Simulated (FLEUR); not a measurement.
# Ta: 5 runs along one coordinate

System: Ta (1 atom in the cell).
Method: Kohn-Sham DFT of a periodic cell, LDA, all-electron, no spin polarisation (FLEUR MaX-R8.1 (later development tree)).

The 5 runs differ only in the geometry, by an even scaling of the cell at fixed fractional positions. The structure derives from an entry of the Crystallography Open Database.

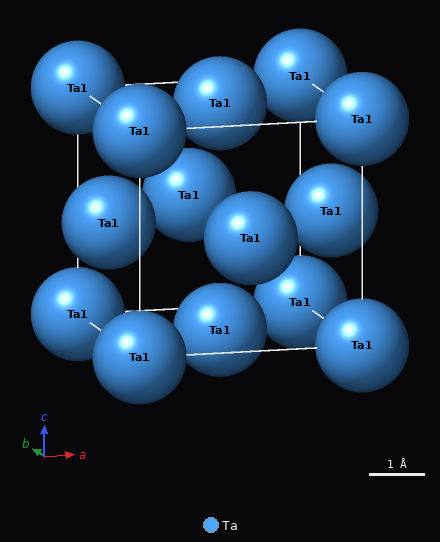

Figure 1. The structure of run 3 (spheres-only view of the cell 4 times as large as that of the calculation, set on its symmetry axes, seen slightly off an axis; atoms are numbered from 1 in the order of the input). An atom can appear more than once, as a periodic image.

**Input of run 3**
```
<?xml version="1.0" encoding="UTF-8" standalone="no"?>
<fleurInput fleurInputVersion="0.39">
   <comment>
      Ta                                                                                                  
   </comment>
   <calculationSetup>
      <cutoffs Kmax="4.1" Gmax="12.7" GmaxXC="12.7" numbands="0"/>
      <scfLoop itmax="60" minDistance="0.00001" maxIterBroyd="15" imix="Anderson" alpha="0.05" precondParam="0.0" spinf="2.0" sdNocoIR="T"/>
      <coreElectrons ctail="T" frcor="F" kcrel="0" coretail_lmax="0"/>
      <xcFunctional name="vwn" relativisticCorrections="F"/>
      <magnetism jspins="1"/>
      <soc l_soc="F" theta="0.0" phi="0.0" spav="F"/>
      <expertModes spex="0" secvar="F"/>
      <geometryOptimization l_f="F" forcealpha="1.0" forcemix="BFGS" epsdisp="0.00001" epsforce="0.00001"/>
      <ldaU l_linMix="F" mixParam="0.05" spinf="1.0"/>
   </calculationSetup>
   <cell>
      <bzIntegration valenceElectrons="27.0" mode="hist" fermiSmearingEnergy="0.00183747">
         <kPointListSelection listName="default-1"/>
         <!-- k-points included here -->
         <xi:include xmlns:xi="http://www.w3.org/2001/XInclude" href="kpts.xml"> </xi:include>
      </bzIntegration>
      <!-- symmetry operations included here -->
      <xi:include xmlns:xi="http://www.w3.org/2001/XInclude" href="sym.xml"> </xi:include>
      <bulkLattice scale="1.0000000000">
         <bravaisMatrix>
            <row-1>    0.0000000000000000     3.9873221229059994     3.9873221229059994</row-1>
            <row-2>    3.9873221229059994     0.0000000000000000     3.9873221229059994</row-2>
            <row-3>    3.9873221229059994     3.9873221229059994     0.0000000000000000</row-3>
         </bravaisMatrix>
      </bulkLattice>
   </cell>
   <atomSpecies>
      <species name="Tantalum (Ta)" element="Ta" atomicNumber="73">
         <mtSphere radius="2.56" gridPoints="863" logIncrement="0.015"/>
         <atomicCutoffs lmax="10" lnonsphr="10"/>
         <electronConfig flipSpins="F">
            <coreConfig>(1s1/2) (2s1/2) (2p1/2) (2p3/2) (3s1/2) (3p1/2) (3p3/2) (4s1/2) (3d3/2) (3d5/2) (4p1/2) (4p3/2) (4d3/2) (4d5/2)</coreConfig>
            <valenceConfig>(5s1/2) (5p1/2) (5p3/2) (6s1/2) (4f5/2) (4f7/2) (5d3/2) (5d5/2)</valenceConfig>
            <stateOccupation state="(5d3/2)" spinUp="0.600000" spinDown="0.600000"/>
            <stateOccupation state="(5d5/2)" spinUp="0.900000" spinDown="0.900000"/>
         </electronConfig>
         <energyParameters s="6" p="6" d="5" f="4"/>
         <lo type="SCLO" l="0" n="5" eDeriv="0"/>
         <lo type="SCLO" l="1" n="5" eDeriv="0"/>
         <lo type="SCLO" l="2" n="5" eDeriv="2"/>
         <lo type="SCLO" l="3" n="4" eDeriv="2"/>
      </species>
   </atomSpecies>
   <atomGroups>
      <atomGroup species="Tantalum (Ta)">
         <relPos label="                   1">.0000000000 .0000000000 .0000000000</relPos>
         <force calculate="T" relaxXYZ="TTT"/>
      </atomGroup>
   </atomGroups>
   <output dos="F" band="F" slice="F">
      <checks vchk="F" cdinf="F"/>
      <bandDOS minEnergy="-.5*Htr" maxEnergy="0.5*Htr" sigma="0.015" storeEVData="T"/>
      <vacuumDOS vacdos="F" integ="F" star="F" nstars="0" locx1="0.0" locy1="0.0" locx2="0.0" locy2="0.0" nstm="0" tworkf="0.0"/>
      <unfoldingBand unfoldBand="F" supercellX="1" supercellY="1" supercellZ="1"/>
      <plotting iplot="0" polar="F">
         <plot TwoD="T" vec1="  1.0  0.0  0.0" vec2="  0.0  1.0  0.0" vec3="  0.0  0.0  1.0" zero="  0.0  0.0  0.0" file="plot"/>
      </plotting>
      <chargeDensitySlicing numkpt="0" minEigenval="0.0" maxEigenval="0.0" nnne="0" pallst="F"/>
      <specialOutput eonly="F"/>
      <moessbauerParams electricFieldGradient="T" isomerShift="T" coreHyperfine="T" valenceHyperfine="T"/>
      <magneticCircularDichroism mcd="F" energyLo="-10.0" energyUp="0.0"/>
   </output>
  <!-- We include the file relax.xml here to enable relaxations (see documentation) -->
  <xi:include xmlns:xi="http://www.w3.org/2001/XInclude" href="relax.xml"> <xi:fallback/> </xi:include>
</fleurInput>
```

Command:
```bash
inpgen -f crystal.txt -profile fastHighL; fleur_MPI
```

Run 2 has the same physical settings and fractional positions; its lattice vectors (Å) are:
```
   0.000000    2.081483    2.081483
   2.081483    0.000000    2.081483
   2.081483    2.081483    0.000000
```

**Results, with one run withheld**

```tsv
run	volume per atom (Å³)	free energy per atom, from the lowest run given (meV)
1	17.661	0.00
2	18.036	?
3	18.788	35.64
4	19.539	100.09
5	19.915	142.26
```

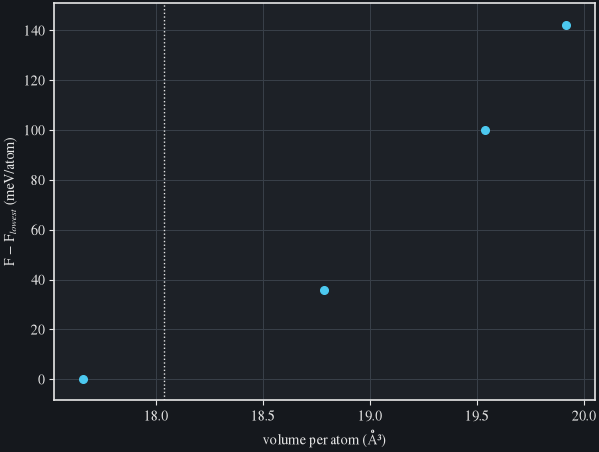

Figure 2. Free energy per atom of the runs given; the dotted line marks run 2.

What should run 2 give?

A quadratic polynomial in V^(−2/3) (the Birch–Murnaghan form), fitted to the 4 runs given, misses them by at most 0.01 meV per atom. With x = V^(−2/3) − 0.14073 Å⁻², it reads F = 46.491 − 15091 x + 1.2161e+06 x² (meV per atom). At run 2 it gives 2.53 meV per atom, and the run itself gives 2.72. The fit has its minimum at 17.755 Å³ per atom, where V d²F/dV² gives 211 GPa: the bulk modulus at this level, since symmetry fixes the shape and the positions.

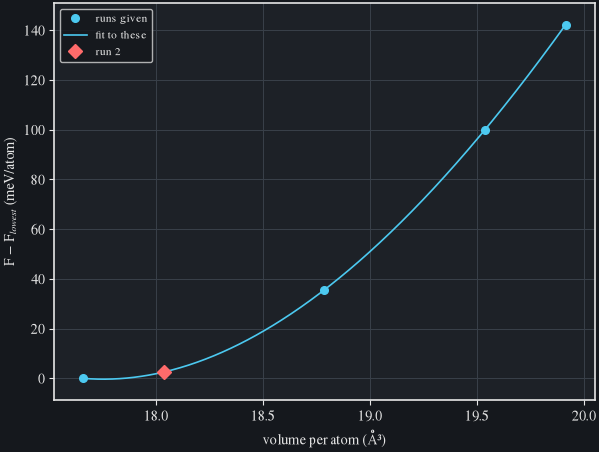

Figure 3. The fit and the withheld run.

**Output (run 2)**
```
Welcome to FLEUR        (www.flapw.de)
      MaX-Release 8.1          (www.max-centre.eu)

 ========== k-point set info ==========
 Selected k-point list: default-1
 k-point list type: mesh
 11 x 11 x 11
 Number of k points: 56

 ------------Calculation Setup---------------------------
 Number of MPI-tasks      :            1
 Number of PE/node        :            1
 Number of OMP-threads    :            1
 Most efficient MPI parallelization for:
           1           2           4           7           8          14          28          56
 Additional eigenvalue parallelization possible
 Number of basis functions:          178
 Approximate size of matrices (H+S) per k-point:         0.000 GB
 --------------------------------------------------------

 Iteration:     1   Distance:      10.88204473 me/bohr^3

 Iteration:     2   Distance:       9.79822822 me/bohr^3

 Iteration:     3   Distance:       5.14068275 me/bohr^3

 Iteration:     4   Distance:       1.20611825 me/bohr^3

 Iteration:     5   Distance:       1.08382246 me/bohr^3

 Iteration:     6   Distance:       0.19450044 me/bohr^3

 Iteration:     7   Distance:       0.10059662 me/bohr^3

 Iteration:     8   Distance:       0.02767353 me/bohr^3

 Iteration:     9   Distance:       0.00212813 me/bohr^3

 Iteration:    10   Distance:       0.00232949 me/bohr^3

 Iteration:    11   Distance:       0.00002058 me/bohr^3

 Iteration:    12   Distance:       0.00005480 me/bohr^3

 Iteration:    13   Distance:       0.00000045 me/bohr^3

 ********************************************************************
 Run finished successfully
 Stop message:
   all done
 ********************************************************************
```

Notes: Spin–orbit coupling is left out, which matters for Ta.

Timing: 5 timed runs behind this (LDA equation of state) took 7.8 to 9 s of wall time each (median 8.4 s), on one thread of Intel Xeon 6975P-C (Granite Rapids). The hosts were shared, so the times are rough.
